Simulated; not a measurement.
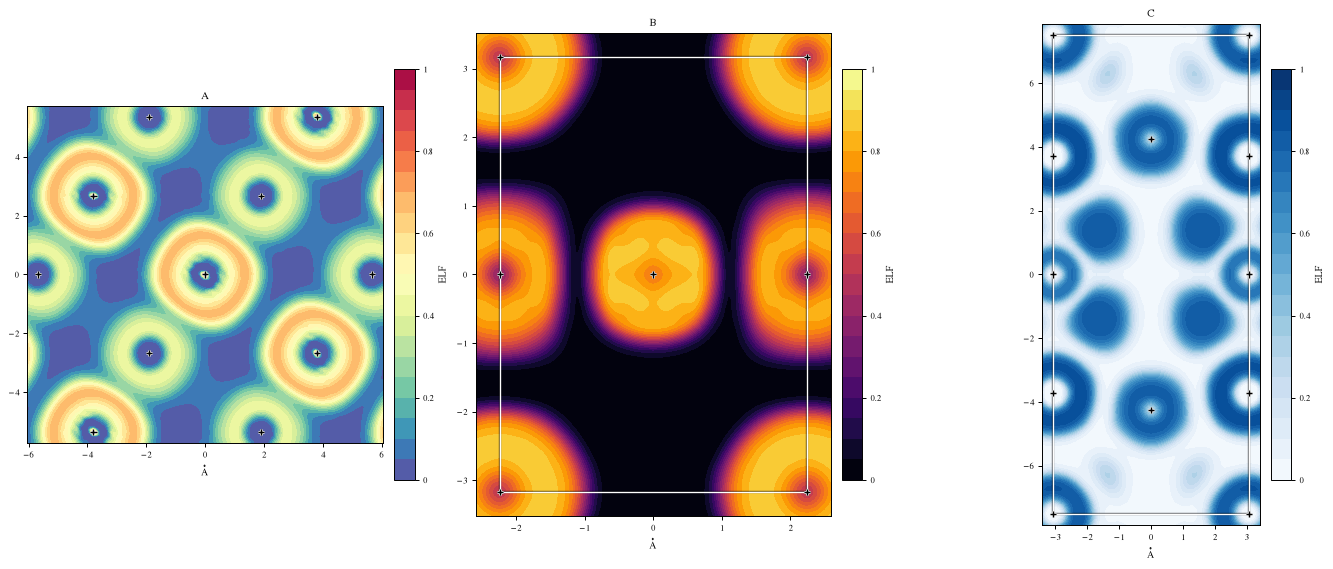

The electron localisation function of 3 systems, each on a plane through atoms (crosses mark nuclei in the plane).

These are results of DFT PBE, scalar-relativistic, plane waves, PAW, not measurements.

System 1: Ba2LaTaO6, the (101) plane of the conventional cell. Space group C2/m; a cell that goes back to a database of computed crystals (as listed there, or changed since), not necessarily the ambient phase.

System 2: KCaF3, the (110) plane of the conventional cell. Space group Pm-3m; a cell that goes back to a database of computed crystals (as listed there, or changed since), not necessarily the ambient phase.

System 3: TePb, the (010) plane of the calculation cell. Space group Fm-3m; a cell that goes back to a database of computed crystals (as listed there, or changed since), not necessarily the ambient phase.

```yaml
crystal:
  lattice:
    - [-6.56956, -6.56956, 6.56956]
    - [6.56956, -6.56956, -6.56956]
    - [6.56956, 6.56956, 6.56956]
  atoms:
    - { symbol: Te, position: [0.25000, 0.50000, 0.25000] }
    - { symbol: Te, position: [0.00000, 0.50000, 0.50000] }
    - { symbol: Te, position: [0.50000, 0.25000, 0.25000] }
    - { symbol: Te, position: [0.25000, 0.25000, 0.50000] }
    - { symbol: Te, position: [0.00000, 0.25000, 0.75000] }
    - { symbol: Te, position: [0.75000, 0.50000, 0.75000] }
    - { symbol: Te, position: [0.50000, 0.50000, 0.00000] }
    - { symbol: Te, position: [0.00000, 0.75000, 0.25000] }
    - { symbol: Te, position: [0.75000, 0.00000, 0.25000] }
    - { symbol: Te, position: [0.50000, 0.00000, 0.50000] }
    - { symbol: Te, position: [0.25000, 0.00000, 0.75000] }
    - { symbol: Te, position: [0.00000, 0.00000, 0.00000] }
    - { symbol: Te, position: [0.75000, 0.25000, 0.00000] }
    - { symbol: Te, position: [0.75000, 0.75000, 0.50000] }
    - { symbol: Te, position: [0.50000, 0.75000, 0.75000] }
    - { symbol: Te, position: [0.25000, 0.75000, 0.00000] }
    - { symbol: Pb, position: [0.25000, 0.75000, 0.50000] }
    - { symbol: Pb, position: [0.00000, 0.75000, 0.75000] }
    - { symbol: Pb, position: [0.50000, 0.50000, 0.50000] }
    - { symbol: Pb, position: [0.25000, 0.50000, 0.75000] }
    - { symbol: Pb, position: [0.00000, 0.50000, 0.00000] }
    - { symbol: Pb, position: [0.75000, 0.75000, 0.00000] }
    - { symbol: Pb, position: [0.50000, 0.75000, 0.25000] }
    - { symbol: Pb, position: [0.00000, 0.00000, 0.50000] }
    - { symbol: Pb, position: [0.75000, 0.25000, 0.50000] }
    - { symbol: Pb, position: [0.50000, 0.25000, 0.75000] }
    - { symbol: Pb, position: [0.25000, 0.25000, 0.00000] }
    - { symbol: Pb, position: [0.00000, 0.25000, 0.25000] }
    - { symbol: Pb, position: [0.75000, 0.50000, 0.25000] }
    - { symbol: Pb, position: [0.75000, 0.00000, 0.75000] }
    - { symbol: Pb, position: [0.50000, 0.00000, 0.00000] }
    - { symbol: Pb, position: [0.25000, 0.00000, 0.25000] }
```

> Which map belongs to which system?

Panel A is system 3, TePb: the plane holds Te and Pb. Te–Pb (3.28 Å): the ELF peaks at about 0.65 in the valence shell of Te, 1.3 Å from its nucleus, and drops to about 0.25 between the two atoms. Panel B is system 2, KCaF3: the plane holds K, Ca and F. Ca–F (2.24 Å): the ELF peaks at about 0.85 in the valence shell of F, 0.6 Å from its nucleus, and drops to about 0.05 between the two atoms (a largely ionic contact). Panel C is system 1, Ba2LaTaO6: the plane holds Ba, La, O and Ta.

Wall times: PBE cell relaxation (5 atoms), 1.5 s; PBE single point (2 runs, 20 to 32 atoms), 1.8 to 11 s each. They ran on 8 threads of Arm Neoverse V1. Launch command: `dft run input.yaml --threads 8 --pin off --max-ram 14336MiB --backend cpu --events-out ev --progress --plain --runs-dir out`. Each time covers all that its run computed. The hosts were shared with other jobs. The program was a development build.
